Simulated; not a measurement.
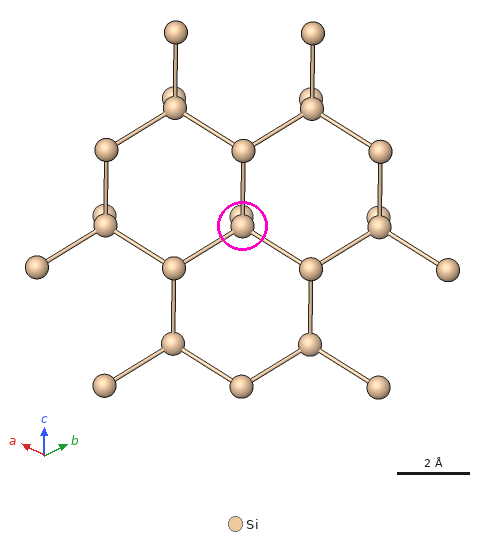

Perfect Si. A ball-and-stick model of the atoms within 6.0 Å of one point, in a slice 5.0 Å thick across the line of sight, seen from a free direction.

These are results of DFT, PBE, plane-wave PAW, default files, scalar-relativistic, frozen cores, not measurements. (plane-wave cutoff 420 eV; k-point mesh 3 × 3 × 3; occupations fermi dirac; smearing width 0.01 eV; no spin polarisation) The axes drawn are those of the host's conventional cell.

A silicon atom is replaced by tin at the ringed place, in charge state 0. The supercell has 54 sites, and the atoms are relaxed at the host's cell.

### Predict the relaxed surroundings of the defect.

In the host the Si atom has 4 Si at 2.35 Å; the Sn atom ends with 4 Si at 2.51 Å. Of the host's atoms, a silicon atom moves furthest from its site, by 0.16 Å. Relaxing the atoms from the host's sites lowers the energy by 0.80 eV.

The relaxed defect, seen from the same direction:

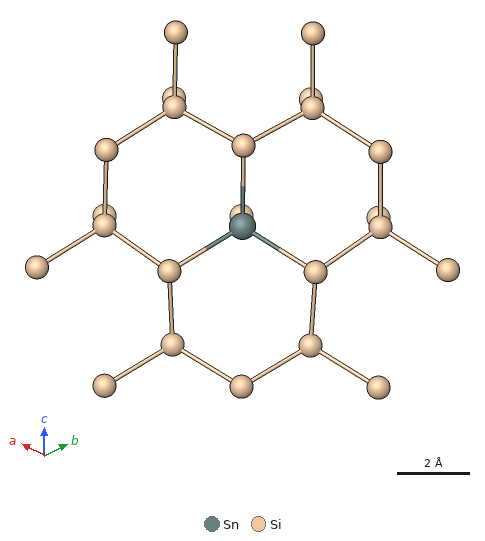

The run behind this (54 atoms in its input) took 46 s on 4 threads of Intel Xeon 6975P-C (Granite Rapids), with a peak memory of 3.7 GiB. Launch command: `dft run input.yaml --threads 4 --pin off --max-ram 8192MiB --backend cpu --events-out ev --progress --plain --runs-dir out`. The machine was shared with other jobs. The program was a development build.
